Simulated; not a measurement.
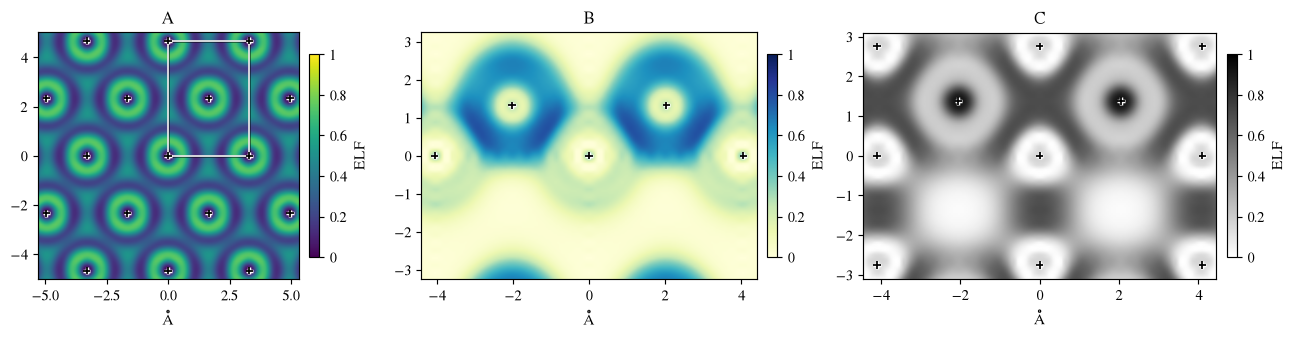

The ELF of 3 systems, each on a plane through atoms (crosses mark nuclei in the plane).

Computed with DFT r2SCAN, scalar-relativistic, plane waves, PAW.

System 1: Al₂Cu, the (010) plane of the conventional cell. Space group I4/mmm; a structure from a database of computed crystals, not necessarily the ambient phase; changed on purpose from its base cell (uniaxial strain along c, a, b and atoms relaxed: -4.0 %); computed pressure about 2 GPa in this cell; computed without spin polarisation.

```
CELL_PARAMETERS angstrom
2.89911 2.89911 0.00000
-2.89911 2.89911 0.00000
0.00000 0.00000 5.50478
ATOMIC_POSITIONS crystal
Al 0.50000 0.00000 0.25000
Al 0.00000 0.50000 0.25000
Al 0.00000 0.50000 0.75000
Al 0.50000 0.00000 0.75000
Cu 0.00000 0.00000 0.50000
Cu 0.50000 0.50000 0.00000
```

System 2: InGaAs₂, the (010) plane of the conventional cell. Space group P-4m2; a structure from a database of computed crystals, not necessarily the ambient phase; computed pressure about 5 GPa in this cell.

```
In Ga As
1.0
     4.05827    0.00000    0.00000
     0.00000    4.05827    0.00000
     0.00000    0.00000    5.79818
In Ga As
1 1 2
Direct
  0.00000 0.00000 0.50000
  0.50000 0.50000 0.00000
  0.50000 0.00000 0.77083
  0.00000 0.50000 0.22917
```

System 3: Ta, the (101) plane of the conventional cell. Space group Im-3m; a structure from a database of computed crystals, not necessarily the ambient phase; computed without spin polarisation.

```
Ta
1.0
     3.30466    0.00000    0.00000
     0.00000    3.30466    0.00000
     0.00000    0.00000    3.30466
Ta
2
Direct
  0.00000 0.00000 0.00000
  0.50000 0.50000 0.50000
```

**Match each panel to its system.**

Panel A is system 3, Ta: the plane holds Ta. Ta–Ta (2.86 Å): the ELF is about 0.30 at the midpoint: no localised pair shows between them. Panel B is system 2, InGaAs₂: the plane holds Ga and As. Ga–As (2.43 Å): the ELF peaks at about 0.80 between the atoms; localised, covalent bonding. Panel C is system 1, Al₂Cu: the plane holds Al and Cu. Al–Cu (2.47 Å): the ELF peaks at about 0.70 between the atoms.

Run times: 3 timed runs behind this took 24 s to 5.6 min of wall time each, on one thread of AMD EPYC (Zen 3) or Arm Neoverse V1. Launch command: `dft run input.yaml --threads 1 --pin off --max-ram 2560MiB --backend cpu --events-out ev --progress --plain --runs-dir out`. The hosts were shared, and the program was a development build.
